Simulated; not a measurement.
System: ScGa₃, space group Pm-3m (No. 221).

Starting cell:
```cif
data_structure
_symmetry_space_group_name_H-M 'P 1'
_symmetry_Int_Tables_number 1
_cell_length_a 4.0256
_cell_length_b 4.0256
_cell_length_c 4.0256
_cell_angle_alpha 90.000
_cell_angle_beta 90.000
_cell_angle_gamma 90.000
_cell_volume 65.24
loop_
_atom_site_label
_atom_site_type_symbol
_atom_site_fract_x
_atom_site_fract_y
_atom_site_fract_z
_atom_site_occupancy
Sc1 Sc 0.00000 0.00000 0.00000 1
Ga1 Ga 0.00000 0.50000 0.50000 1
Ga2 Ga 0.50000 0.00000 0.50000 1
Ga3 Ga 0.50000 0.50000 0.00000 1
```

How it was computed, with an electronic-structure code: harmonic phonon frequencies at the zone centre with atoms at rest in the given cell, without the long-range term of polar modes, the three translations left out, imaginary frequencies are negative; plane waves with PAW datasets, Γ-centred k mesh. Level: LDA, no spin polarisation.

```
                            setting            value
                        wave cutoff           420 eV
                             k mesh         10×10×10
                        occupations      Fermi–Dirac
                     smearing width          0.15 eV
volume relative to the relaxed cell             1.02
                      phonon method  linear response
```

What does the calculation give for the zone-centre optical phonon frequencies (the three acoustic modes are left out)?

No frequency is imaginary, so the structure is stable to these displacements (zone-boundary modes weren't tested here). The highest mode lies at 254.0 cm⁻¹. The optical modes lie at 130.6 (×3), 132.1 (×3), 254.0 (×3) cm⁻¹.

```
frequency (cm⁻¹)
           130.6
           130.6
           130.6
           132.1
           132.1
           132.1
           254.0
           254.0
           254.0
```

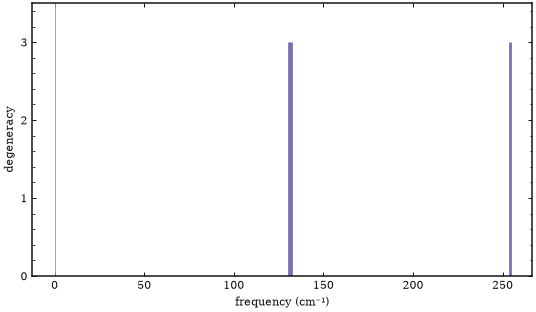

Limits of the calculation: metal sensitive to the k mesh.

The LDA phonon run behind this needed 2.5 min (wall time) on one thread of Arm Neoverse V2, with a peak memory of 1.7 GiB. Launch command: `dft run input.yaml --threads 1 --pin off --max-ram 3072MiB --backend cpu --events-out ev --progress --plain --runs-dir out`. The host was shared with other jobs. The program was a development build.
